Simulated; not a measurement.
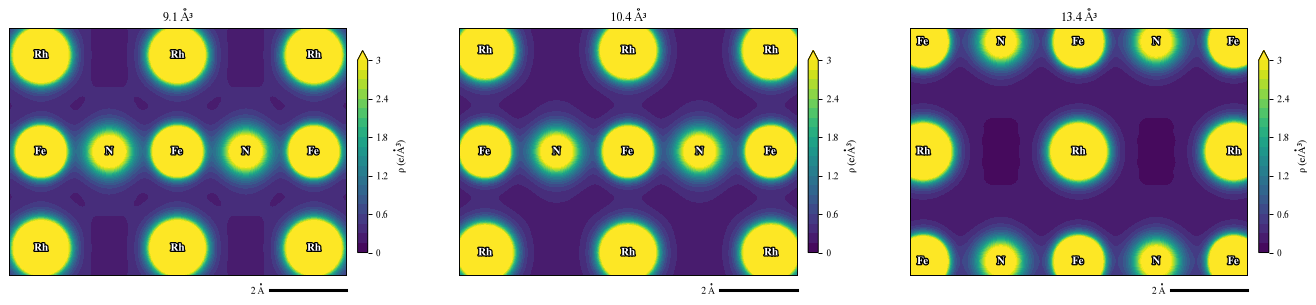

Fe$_{3}$RhN. The valence electron density of cells scaled evenly to different volumes (given per atom above each panel), on the (101̄) plane of each (indices in the axes of the cell below), at one length scale and on one colour scale.

A structure from a database of computed crystals, not necessarily the ambient phase; spin-polarised.

Level of theory: DFT PBE, scalar-relativistic, plane waves, PAW.

The largest cell:

```yaml
crystal:
  lattice:
    - [4.05722, 0.00000, 0.00000]
    - [0.00000, 4.05722, 0.00000]
    - [0.00000, 0.00000, 4.05722]
  atoms:
    - { symbol: Fe, position: [0.00000, 0.50000, 0.50000] }
    - { symbol: Fe, position: [0.50000, 0.50000, 0.00000] }
    - { symbol: Fe, position: [0.50000, 0.00000, 0.50000] }
    - { symbol: Rh, position: [0.00000, 0.00000, 0.00000] }
    - { symbol: N, position: [0.50000, 0.50000, 0.50000] }
```

| volume (Å³/atom) | Fe–N contact in the plane (Å) | ρ at its midpoint (e/Å³) | pressure (GPa) | largest moment (μB) | 
| --- | --- | --- | --- | --- |
| 9.06 | 1.782 | 1.046 | 59.3 | 1.09 | 
| 10.41 | 1.867 | 0.845 | 17.4 | 2.11 | 
| 11.32 | 1.920 | ? | ? | ? | 
| 13.36 | 2.029 | 0.591 | −23.1 | 2.69 | 

### Estimate the missing row, and compare with the calculation.

Over the known rows ln ρ falls by 2.30 per Å of Fe–N distance (a least-squares line), which gives 0.756 e/Å³ at 1.920 Å; the calculation gives 0.751 e/Å³. For the pressure, a straight line in volume between the neighbouring rows gives 4.9 GPa; the calculation gives −0.4, lower because pressure rises ever faster on compression. For the largest moment, a straight line in volume between the neighbouring rows gives 2.29 μB; the calculation gives 2.40.

Run times: 4 timed runs behind this (PBE single point; inputs of 5 atoms) took 22 to 26 s of wall time each, on one thread of AMD EPYC 7B13 (Zen 3). Launch command: `dft run input.yaml --threads 1 --pin off --max-ram 2560MiB --backend cpu --events-out ev --progress --plain --runs-dir out`. The hosts were shared, so the times are rough. The program was a development build.
